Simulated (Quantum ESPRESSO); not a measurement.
## Run report: KBr, band-structure run (part 2 of 2)

Continued. System: KBr (Fm-3m, 2 atoms in the cell). Method: Kohn-Sham DFT of a periodic cell, PBE, PseudoDojo 0.4.1 SR PBE standard, no spin polarisation (Quantum ESPRESSO 7.5); cutoff 1006.82 eV, 7×7×7 k-mesh, fermi-dirac of 0.05 eV. The structure derives from an entry of the Crystallography Open Database.

Geometry of the input (Å; fractional positions):
```
0.0000  3.3000  3.3000
3.3000  0.0000  3.3000
3.3000  3.3000  0.0000
Br 0.5000  0.5000  0.5000
K  0.0000  0.0000  0.0000
```

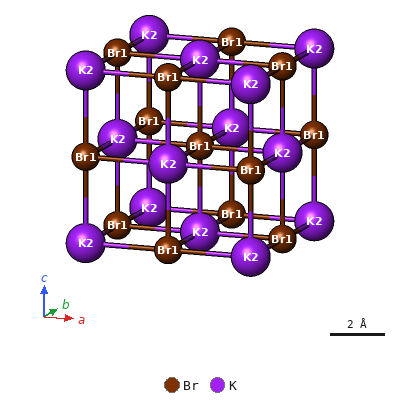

*The structure as given in the input (ball-and-stick view of the cell 4 times as large as that of the calculation, set on its symmetry axes, seen slightly off an axis; atoms are numbered from 1 in the order of the input). An atom can appear more than once, as a periodic image.*

The program's output, continued
```
     total energy              =     -91.83627277 Ry
     estimated scf accuracy    <          8.1E-09 Ry

     iteration #  8     ecut=    74.00 Ry     beta= 0.50
     Davidson diagonalization with overlap
     ethr =  5.09E-11,  avg # of iterations =  2.8

     total energy              =     -91.83627278 Ry
     estimated scf accuracy    <          1.6E-09 Ry

     iteration #  9     ecut=    74.00 Ry     beta= 0.50
     Davidson diagonalization with overlap
     ethr =  1.03E-11,  avg # of iterations =  2.0

     End of self-consistent calculation

          k = 0.0000 0.0000 0.0000 (  5161 PWs)   bands (ev):

   -26.6619 -11.1781 -10.1388 -10.1388 -10.1388   1.1164   1.1164   1.1164
     5.5524   8.7245   8.7245   8.7245   9.5431   9.5431

          k = 0.1010 0.1010-0.1010 (  5180 PWs)   bands (ev):

   -26.6608 -11.2170 -10.1399 -10.1399 -10.0869   0.8349   1.0494   1.0494
     6.0518   8.6041   8.9639   8.9639   9.8056   9.8056

          k = 0.2020 0.2020-0.2020 (  5219 PWs)   bands (ev):

   -26.6585 -11.2937 -10.1422 -10.1422  -9.9803   0.3236   0.9065   0.9065
     7.0454   8.6781   9.6200   9.6200  10.5102  10.5102

          k = 0.3030 0.3030-0.3030 (  5213 PWs)   bands (ev):

   -26.6566 -11.3474 -10.1441 -10.1441  -9.9020  -0.0146   0.7986   0.7986
     7.6383   9.2268  10.5386  10.5386  11.2014  11.2015

          k = 0.2020-0.0000 0.0000 (  5165 PWs)   bands (ev):

   -26.6605 -11.2170 -10.1455 -10.1455 -10.0769   0.7527   1.0502   1.0502
     6.1697   8.2328   9.2285   9.2285   9.6903  10.0608

          k = 0.3030 0.1010-0.1010 (  5196 PWs)   bands (ev):

   -26.6586 -11.2556 -10.1508 -10.1482 -10.0212   0.4214   0.9173   0.9501
     6.9646   8.0670   9.7775   9.8517  10.1138  10.6300

          k = 0.4041 0.2020-0.2020 (  5215 PWs)   bands (ev):

   -26.6565 -11.2991 -10.1533 -10.1517  -9.9590   0.1323   0.7593   0.8306
     7.6939   8.6371  10.3545  10.6598  10.7938  10.8560

          k =-0.2020-0.4041 0.4041 (  5218 PWs)   bands (ev):

   -26.6559 -11.3168 -10.1606 -10.1476  -9.9312   0.0422   0.7163   0.7781
     7.9191   9.1574  10.3538  10.6844  10.7975  11.6624

          k =-0.1010-0.3030 0.3030 (  5211 PWs)   bands (ev):

   -26.6571 -11.2986 -10.1620 -10.1416  -9.9585   0.1993   0.8128   0.8280
     7.5836   8.6218   9.8205  10.2018  10.5606  11.2806

          k =-0.0000-0.2020 0.2020 (  5204 PWs)   bands (ev):

   -26.6593 -11.2553 -10.1528 -10.1381 -10.0266   0.5338   0.9476   0.9708
     6.6958   8.4037   9.1794   9.6233  10.0385  10.3896

          k = 0.4041-0.0000 0.0000 (  5213 PWs)   bands (ev):

   -26.6574 -11.2120 -10.1606 -10.1606 -10.0665   0.3453   0.9243   0.9243
     7.3055   7.4837  10.0611  10.5346  10.5346  10.8092

          k = 0.5051 0.1010-0.1010 (  5223 PWs)   bands (ev):

   -26.6558 -11.1965 -10.1743 -10.1645 -10.0775   0.2771   0.7730   0.8501
     7.4509   8.1088  10.3913  10.4489  11.0382  11.2690

          k =-0.1010-0.5051 0.5051 (  5219 PWs)   bands (ev):

   -26.6550 -11.2214 -10.1955 -10.1594 -10.0284   0.2894   0.5625   0.7844
     7.8900   9.0948   9.7415  10.4338  11.0582  11.2967

          k = 0.0000-0.4041 0.4041 (  5216 PWs)   bands (ev):

   -26.6556 -11.2670 -10.1894 -10.1492  -9.9757   0.2158   0.6218   0.7746
     8.2417   8.7932   9.7306  10.4093  10.6563  12.1436

          k = 0.6061-0.0000 0.0000 (  5221 PWs)   bands (ev):

   -26.6550 -11.1077 -10.1959 -10.1729 -10.1729   0.2943   0.8423   0.8423
     7.0436   8.2024  10.4136  10.4486  11.2078  11.7196

          k =-0.0000-0.6061 0.6061 (  5226 PWs)   bands (ev):

   -26.6546 -11.1205 -10.2238 -10.1707 -10.1310   0.3442   0.6900   0.8129
     7.2542   8.6574  10.1439  10.5904  10.6749  11.6488

          k = 0.4041 0.2020 0.0000 (  5217 PWs)   bands (ev):

   -26.6568 -11.2553 -10.1695 -10.1507 -10.0072   0.2700   0.8194   0.8282
     7.7248   7.9536  10.1642  10.3352  10.7187  10.9337

          k =-0.2020-0.4041 0.6061 (  5226 PWs)   bands (ev):

   -26.6554 -11.2539 -10.1792 -10.1618  -9.9936   0.2147   0.6529   0.7552
     8.1373   8.6874   9.8188  10.5756  11.0904  11.4438

          k =-0.1010-0.5051 0.7071 (  5215 PWs)   bands (ev):

   -26.6549 -11.1651 -10.1998 -10.1829 -10.0805   0.3397   0.7080   0.7198
     7.5813   8.7119   9.7287  10.6772  10.8818  11.6760

          k = 0.0000-0.4041 0.6061 (  5218 PWs)   bands (ev):

   -26.6547 -11.1921 -10.2055 -10.1818 -10.0383   0.4434   0.4921   0.6987
     8.1725   8.9026   9.4523  10.1562  11.5586  11.5634

     the Fermi energy is     2.6923 ev

!    total energy              =     -91.83627278 Ry
     estimated scf accuracy    <          6.4E-11 Ry
     smearing contrib. (-TS)   =      -0.00000000 Ry
     internal energy E=F+TS    =     -91.83627278 Ry

     The total energy is F=E-TS. E is the sum of the following terms:
     one-electron contribution =     -29.06538280 Ry
     hartree contribution      =      19.28293130 Ry
     xc contribution           =     -23.25594611 Ry
     ewald contribution        =     -58.79787517 Ry

     convergence has been achieved in   9 iterations

     Forces acting on atoms (cartesian axes, Ry/au):

     atom    1 type  1   force =    -0.00000000   -0.00000000    0.00000000
     atom    2 type  2   force =     0.00000000    0.00000000   -0.00000000

     Total force =     0.000000     Total SCF correction =     0.000000

     Computing stress (Cartesian axis) and pressure

          total   stress  (Ry/bohr**3)                   (kbar)     P=        7.02
   0.00004775   0.00000000   0.00000000            7.02        0.00        0.00
   0.00000000   0.00004775   0.00000000            0.00        7.02        0.00
   0.00000000   0.00000000   0.00004775            0.00        0.00        7.02

=------------------------------------------------------------------------------=
   JOB DONE.
=------------------------------------------------------------------------------=
```

File pp_density.out
```
This program is part of the open-source Quantum ESPRESSO suite
     for quantum simulation of materials; please cite
         "P. Giannozzi et al., J. Phys.:Condens. Matter 21 395502 (2009);
         "P. Giannozzi et al., J. Phys.:Condens. Matter 29 465901 (2017);
         "P. Giannozzi et al., J. Chem. Phys. 152 154105 (2020);
          URL
     in publications or presentations arising from this work. More details at

     ./tmp/pwscf.save/

     IMPORTANT: XC functional enforced from input :
     Exchange-correlation= PBE
                           (   1   4   3   4   0   0   0)
     Any further DFT definition will be discarded
     Please, verify this is what you really want

     G-vector sticks info
     --------------------
     sticks:   dense  smooth     PW     G-vecs:    dense   smooth      PW
     Sum        1585    1585    451                41655    41655    6375

     Using Slab Decomposition

     Calling punch_plot, plot_num =   0
     Writing data to file  density.dat
     Reading data from file  density.dat

     Writing data to be plotted to file density.cube
     Plot Type: 3D                     Output format: Gaussian cube

=------------------------------------------------------------------------------=
   JOB DONE.
=------------------------------------------------------------------------------=
```

File pp_potential.out
```
This program is part of the open-source Quantum ESPRESSO suite
     for quantum simulation of materials; please cite
         "P. Giannozzi et al., J. Phys.:Condens. Matter 21 395502 (2009);
         "P. Giannozzi et al., J. Phys.:Condens. Matter 29 465901 (2017);
         "P. Giannozzi et al., J. Chem. Phys. 152 154105 (2020);
          URL
     in publications or presentations arising from this work. More details at

     ./tmp/pwscf.save/

     IMPORTANT: XC functional enforced from input :
     Exchange-correlation= PBE
                           (   1   4   3   4   0   0   0)
     Any further DFT definition will be discarded
     Please, verify this is what you really want

     G-vector sticks info
     --------------------
     sticks:   dense  smooth     PW     G-vecs:    dense   smooth      PW
     Sum        1585    1585    451                41655    41655    6375

     Using Slab Decomposition

     Calling punch_plot, plot_num =  11
     Writing data to file  potential.dat
     Reading data from file  potential.dat

     Writing data to be plotted to file potential.cube
     Plot Type: 3D                     Output format: Gaussian cube

=------------------------------------------------------------------------------=
   JOB DONE.
=------------------------------------------------------------------------------=
```

File pp_elf.out
```
This program is part of the open-source Quantum ESPRESSO suite
     for quantum simulation of materials; please cite
         "P. Giannozzi et al., J. Phys.:Condens. Matter 21 395502 (2009);
         "P. Giannozzi et al., J. Phys.:Condens. Matter 29 465901 (2017);
         "P. Giannozzi et al., J. Chem. Phys. 152 154105 (2020);
          URL
     in publications or presentations arising from this work. More details at

     ./tmp/pwscf.save/

     IMPORTANT: XC functional enforced from input :
     Exchange-correlation= PBE
                           (   1   4   3   4   0   0   0)
     Any further DFT definition will be discarded
     Please, verify this is what you really want

     G-vector sticks info
     --------------------
     sticks:   dense  smooth     PW     G-vecs:    dense   smooth      PW
     Sum        1585    1585    451                41655    41655    6375

     Using Slab Decomposition

     Calling punch_plot, plot_num =   8
     Message from routine do_elf_kin:
     elf/kin + US not fully implemented
     Writing data to file  elf.dat
     Reading data from file  elf.dat

     Writing data to be plotted to file elf.cube
     Plot Type: 3D                     Output format: Gaussian cube

=------------------------------------------------------------------------------=
   JOB DONE.
=------------------------------------------------------------------------------=
```

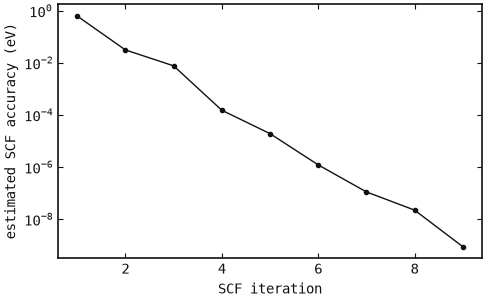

*Convergence of the self-consistent field: estimated SCF accuracy against the iteration.*

The field takes 9 iterations in all.

The PBE band structure behind this (2 atoms in its input) took 2.4 min on one thread of Arm Neoverse V1. The host was shared with other jobs.
